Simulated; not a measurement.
## Single-point calculation, with input and output: Ge (part 1 of 2)

Ge (slab, 14 atoms in the cell), computed with DFT PBEsol, scalar-relativistic, plane waves, PAW, no spin polarisation.

The structure derives from a Materials Project entry. It belongs to a series of runs on one base structure; here: (1 0 1) slab cut from the bulk. Figures and captions count atoms from 1; the log counts them from 0 in places.

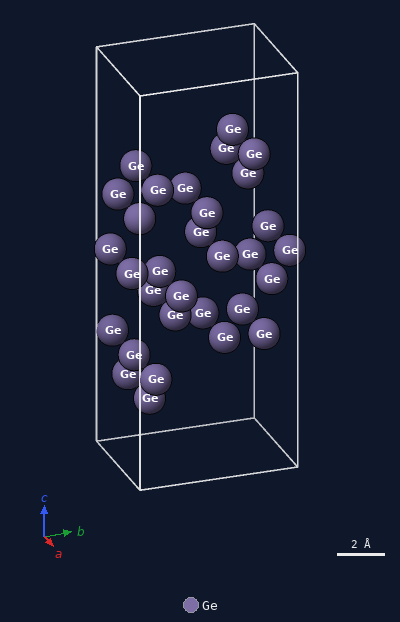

**Figure 1.** The input geometry (spheres-only view of the 2 × 1 repeat of the cell, with the vacuum cut short, seen slightly off an axis).

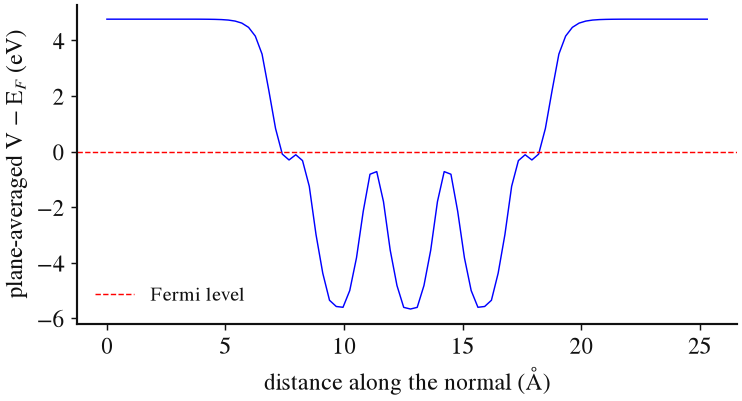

**Figure 2.** Plane average of the electrostatic potential energy of an electron across the cell, from the Fermi level. The vacuum level lies 4.76 eV above the Fermi level.

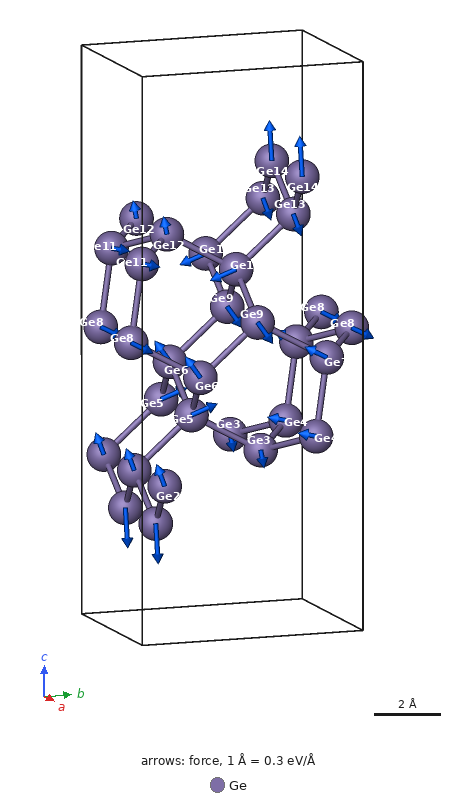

**Figure 3.** Forces on the atoms as blue arrows (ball-and-stick view of the 2 × 1 repeat of the cell, with the vacuum cut short, seen slightly off an axis; atoms are numbered from 1 in the order of the input). The largest act on Ge1, Ge14 (0.38 eV/Å); Ge5, Ge10 (0.27 eV/Å); Ge6, Ge9 (0.25 eV/Å); Ge7, Ge8 (0.24 eV/Å), among others. The geometry is not a stationary point of this energy.

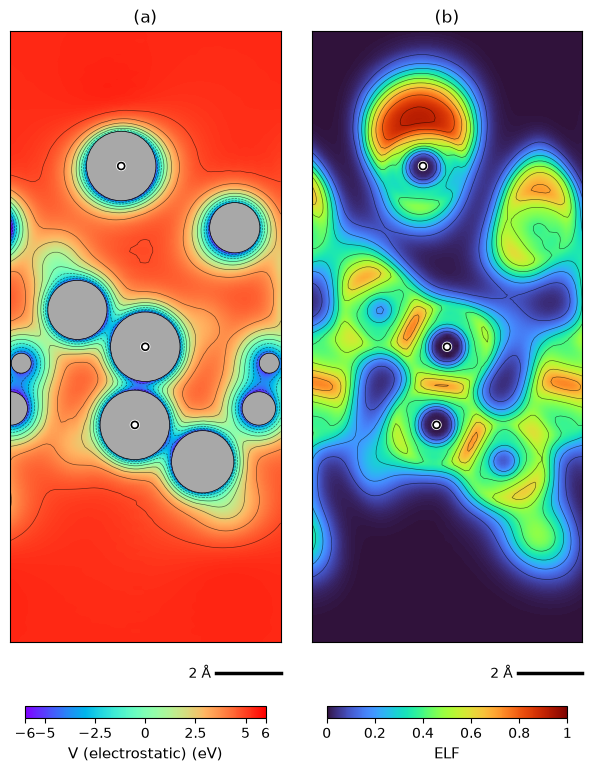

**Figure 4.** (a) electrostatic potential (local pseudopotential plus Hartree) felt by an electron; (b) ELF on the (100) plane of the calculation cell, a cut from vacuum to vacuum. Circles mark the nuclei in the plane (Ge). Grey discs, where drawn, cover atomic cores. The section cuts through Ge sites. Ge–Ge (2.45 Å): the ELF peaks at about 0.70 between the atoms. The fields are those of the smooth PAW valence density.

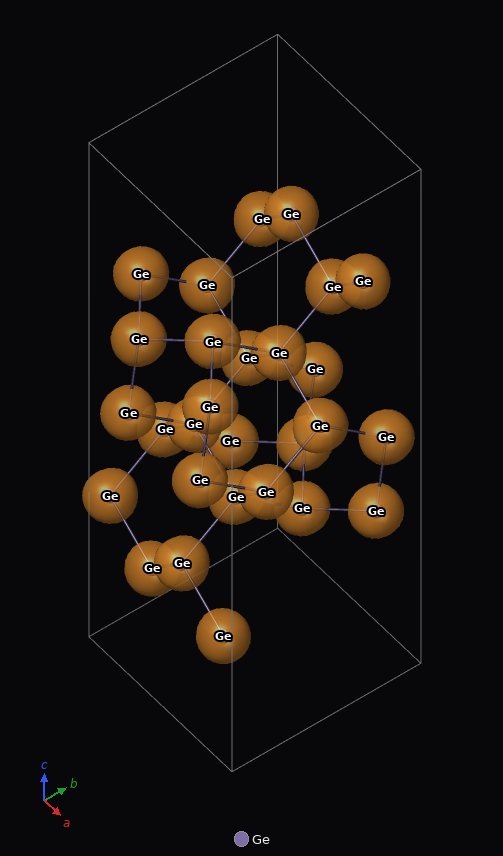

**Figure 5.** Isosurface of the valence electron density at 0.8 e/Å³ (orange), seen at an oblique angle. Sticks mark near contacts. At this value the density breaks into separate islands; it holds about 70 % of the electrons treated as valence (semicore included). It is pinched off along the Ge–Ge (2.45 Å) contacts. On the grid the lowest density along these lines, outside the cores, is 0.5 e/Å³ (Ge–Ge, 2.45 Å).

The input that produced these results follows, with the program's output.

### Input
```yaml
crystal:
  lattice:
    - [3.9969678637, 0.0, 0.0]
    - [-1.9984839318, 7.4494192467, 0.0]
    - [0.0, 0.0, 25.6026356809]
  atoms:
    - { symbol: Ge, position: [0.5606496139, 0.1212992279, 0.2929385901] }
    - { symbol: Ge, position: [0.0473066254, 0.0946132507, 0.3479078813] }
    - { symbol: Ge, position: [0.3152993319, 0.6305986638, 0.3678608551] }
    - { symbol: Ge, position: [0.9006131467, 0.8012262934, 0.3927034592] }
    - { symbol: Ge, position: [0.1686058532, 0.3372117065, 0.412656433] }
    - { symbol: Ge, position: [0.6552628647, 0.3105257293, 0.4676257241] }
    - { symbol: Ge, position: [0.9232555712, 0.8465111424, 0.487578698] }
    - { symbol: Ge, position: [0.508569386, 0.017138772, 0.512421302] }
    - { symbol: Ge, position: [0.7765620925, 0.5531241851, 0.5323742759] }
    - { symbol: Ge, position: [0.263219104, 0.5264382079, 0.587343567] }
    - { symbol: Ge, position: [0.5312118105, 0.062423621, 0.6072965408] }
    - { symbol: Ge, position: [0.1165256253, 0.2330512506, 0.6321391449] }
    - { symbol: Ge, position: [0.3845183319, 0.7690366637, 0.6520921187] }
    - { symbol: Ge, position: [0.8711753433, 0.7423506865, 0.7070614099] }
basis:
  ecutwfc: 420
kpoints:
  mp_grid: { grid: [9, 5, 1] }
hamiltonian:
  xc: pbesol
scf:
  occupations: { method: gaussian, width: 0.1 }
output:
  forces: true
  stress: true
  eigenvalues: true
  write_density: true
  write_potential: true
  elf: true
  volumetric_format: npy
efield:
  axis: 3
  dipole_correction: true
  ramp_width: 0.04
```

Launched with:
```bash
dft run input.yaml --threads 1 --pin off --max-ram 2560MiB --backend cpu --events-out ev --progress --plain --runs-dir out
```

### What the program printed
```
Warning: crystal.symmetry: narrowed to the stabiliser of the k-point mesh — unitary ops 2 → 1; excluded 1 operation that carries a point of the 9×5×1 mesh (shift [0, 0, 0]) off the mesh (the run samples exactly the mesh kpoints.mp_grid names, as under crystal.symmetry.detect: false, and its converged state has the mesh's symmetry, not the crystal's; ε∞, the Born charges and the force constants of a linear response (`dielectric:` by the response, `phonons.method: dfpt`) are averaged over those of the crystal's operations that the state keeps within a tolerance, where `mesh_tensors`, `unaveraged_element` or `gamma_mean_max_change_ev_ang2` stands beside them; a row that `dielectric.field_direction` solves alone is averaged likewise, with nothing beside; a Γ-centred mesh of equal divisions is mapped onto itself by every operation and keeps the whole group, as does a half-shifted one under kpoints.further_shifts: images)
Engine: dft, x86_64-unknown-linux-gnu
Pseudopotentials: kind: paw
Pseudopotential: Ge, paw, valence charge 14, recommended cutoff 420 eV (normal), Ge.paw
Functional definition: PBEsol
  exchange = pbesol_x
  correlation = pbesol_c
Crystal: 14 atoms, lattice volume = 762.321 Å³
Basis set: ecut = 420 eV, 14887 PW (Γ), exchange–correlation on 54×108×360 points (8 copies of the dense FFT grid, shifted against one another)
Bands: 118, of which v1, the nominal top of the filled ones, is band 98 counted from 1 (97 counted from 0)
Symmetry: 1 space group operations
k-points: 23 of 45 (time reversal used)
Non-local potential: Ge, projectors of the file, l = 0: 2, l = 1: 2, l = 2: 3, l = 3: 1
PAW form: soft (Blöchl's): semilocal exchange-correlation on the pseudo side does not see the compensation charge
PAW frozen core: Ge, regenerated for the run's functional, and the local potential with it (the file was generated under x = pbe(κ = 0.804, μ = 0.2195149727645171), c = pbe(β = 0.06672455060314922))
PAW one-centre angular grid: Ge, 590 points (default); XC on 64 Gauss nodes
Initial density: superposition of atomic densities (neutral atoms: chi_scale 0, normalization atom), corrected by the library's trained network
Initial wavefunctions: pseudopotential atomic-orbital guess
Functional: x = pbesol(κ = 0.804, μ = 0.12345679012345678), c = pbesol(β = 0.046)
```

The PBEsol single point behind this (14 atoms in its input) took 5.7 min of wall time on one thread of AMD EPYC 7R43 (Zen 3), with a peak memory of 1.7 GiB. The host was shared, and the program was a development build.
